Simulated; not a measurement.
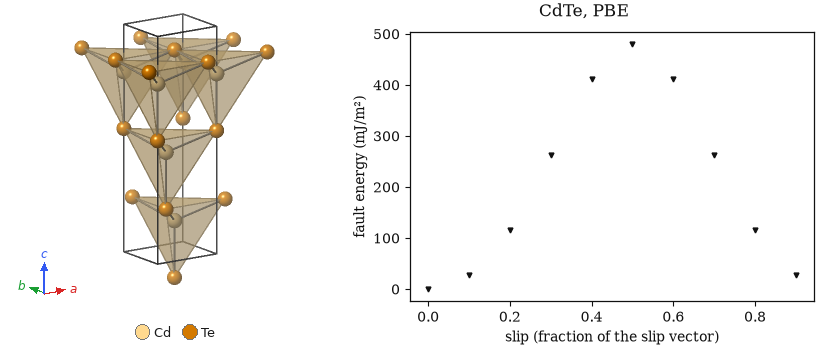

The picture above shows the fault energy against slip for CdTe, space group F-43m (No. 216). The cell is drawn beside the plot.

Starting cell:
```
CELL_PARAMETERS angstrom
3.30869 -3.30869 0.00000
3.30869 0.00000 -3.30869
6.61737 6.61737 6.61737
ATOMIC_POSITIONS crystal
Cd 0.66667 0.66667 0.12503
Cd 0.00000 0.00000 0.79170
Cd 0.33333 0.33333 0.45837
Te 0.66667 0.66667 0.87503
Te 0.00000 0.00000 0.54170
Te 0.33333 0.33333 0.20837
```

How it was computed, with an electronic-structure code: rigid slide of a crystal across a plane by tilting cell vector c, one fault a cell, unrelaxed, by plane-wave density functional theory with PAW datasets, free energies less that of the undisturbed cell; scalar-relativistic. Level: PBE, no spin polarisation.

| setting | value |
| --- | --- |
| wave cutoff | 420 eV |
| k mesh | 8×8×3 |
| occupations | Gaussian |
| smearing width | 0.05 eV |
| k shift | (0, 0, 0) (mesh steps) |
| start | relaxed |
| height of the cut | 0 (fraction of cell vector c) |
| slip vector | (1, 0) (multiples of cell vectors a and b) |

The points at slip 0.6, 0.7, 0.8 and 0.9 follow from computed ones by symmetry.

From this curve and the settings, what does the calculation give for the shear traction and gap on the k mesh at the same points?

The shear traction goes from 0.00 GPa at slip 0.0 to −1.20 GPa at 0.9, not monotonically, with a high of 3.44 GPa at 0.3 and a low of −3.44 GPa at 0.7. The gap on the k mesh stays open and runs from 0.587 eV at slip 0.0 to 0.497 eV at 0.9, with its least value, 0.242 eV, at 0.5.

```tsv
slip (fraction of the slip vector)	shear traction (GPa)	gap on the k mesh (eV)
0.0	0.00	0.587
0.1	1.20	0.497
0.2	2.59	0.407
0.3	3.44	0.343
0.4	2.65	0.270
0.5	0.00	0.242
0.6	-2.65	0.270
0.7	-3.44	0.343
0.8	-2.59	0.407
0.9	-1.20	0.497
```

Note: odd k mesh can miss points on the zone edge.

Cost: 6 of the runs behind this (PBE single point; inputs of 6 atoms) took 16 to 80 s of wall time each (median 70 s), on 2 threads of AMD EPYC 7R43 (Zen 3). Launch command: `dft run input.yaml --threads 2 --pin off --max-ram 5120MiB --backend cpu --events-out ev --progress --plain --runs-dir out`. The hosts were shared with other jobs. The program was a development build.
